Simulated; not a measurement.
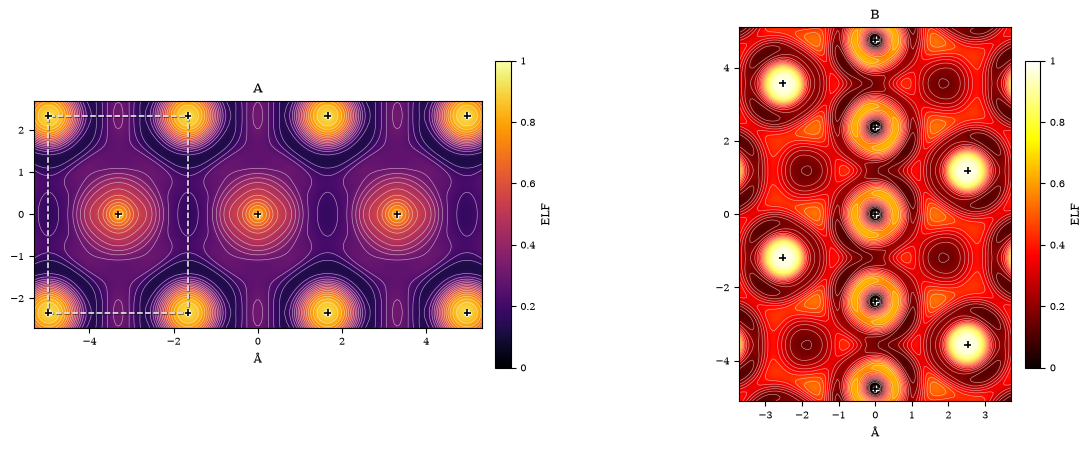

The ELF of 2 systems, each on a plane through atoms (crosses mark nuclei in the plane).

Level of theory: DFT PBEsol, scalar-relativistic, plane waves, PAW.

System 1: Ti2Co, the (110) plane of the conventional cell. Space group Fd-3m; computed pressure about 16 GPa in this cell; spin-polarised.

```cif
data_structure
_symmetry_space_group_name_H-M 'P 1'
_symmetry_Int_Tables_number 1
_cell_length_a 6.7300
_cell_length_b 6.7300
_cell_length_c 6.7300
_cell_angle_alpha 90.000
_cell_angle_beta 90.000
_cell_angle_gamma 90.000
_cell_volume 304.82
loop_
_atom_site_label
_atom_site_type_symbol
_atom_site_fract_x
_atom_site_fract_y
_atom_site_fract_z
_atom_site_occupancy
Ti1 Ti 0.62500 0.12500 0.12500 1
Ti2 Ti 0.12500 0.62500 0.12500 1
Ti3 Ti 0.12500 0.12500 0.62500 1
Ti4 Ti 0.62500 0.62500 0.62500 1
Ti5 Ti 0.62500 0.37500 0.37500 1
Ti6 Ti 0.12500 0.87500 0.37500 1
Ti7 Ti 0.12500 0.37500 0.87500 1
Ti8 Ti 0.62500 0.87500 0.87500 1
Ti9 Ti 0.87500 0.37500 0.12500 1
Ti10 Ti 0.37500 0.87500 0.12500 1
Ti11 Ti 0.37500 0.37500 0.62500 1
Ti12 Ti 0.87500 0.87500 0.62500 1
Ti13 Ti 0.87500 0.12500 0.37500 1
Ti14 Ti 0.37500 0.62500 0.37500 1
Ti15 Ti 0.37500 0.12500 0.87500 1
Ti16 Ti 0.87500 0.62500 0.87500 1
Co1 Co 0.00000 0.00000 0.00000 1
Co2 Co 0.50000 0.50000 0.00000 1
Co3 Co 0.50000 0.00000 0.50000 1
Co4 Co 0.00000 0.50000 0.50000 1
Co5 Co 0.25000 0.25000 0.25000 1
Co6 Co 0.75000 0.75000 0.25000 1
Co7 Co 0.75000 0.25000 0.75000 1
Co8 Co 0.25000 0.75000 0.75000 1
```

System 2: MnHg, the (011) plane of the conventional cell. Space group Pm-3m; computed pressure about −21 GPa in this cell; computed without spin polarisation.

```yaml
crystal:
  lattice:
    - [3.31500, 0.00000, 0.00000]
    - [0.00000, 3.31500, 0.00000]
    - [0.00000, 0.00000, 3.31500]
  atoms:
    - { symbol: Mn, position: [0.50000, 0.50000, 0.50000] }
    - { symbol: Hg, position: [0.00000, 0.00000, 0.00000] }
```

### Which map belongs to which system?

Panel A is system 2, MnHg: the plane holds Mn and Hg. Mn–Hg (2.87 Å): the ELF is about 0.30 at the midpoint; no localised pair shows between them. Panel B is system 1, Ti2Co: the plane holds Ti and Co. Ti–Ti (2.38 Å): the ELF is about 0.15 at the midpoint; no localised pair shows between them.

Cost: of two timed runs behind this (PBEsol single point; inputs of 2 to 6 atoms), the shorter needed 2.1 s of wall time and the longer 66 s, on one thread of Arm Neoverse V1 or Intel Xeon 6975P-C (Granite Rapids). Launch command: `dft run input.yaml --threads 1 --pin off --max-ram 2560MiB --backend cpu --events-out ev --progress --plain --runs-dir out`. The hosts were shared with other jobs. The program was a development build.
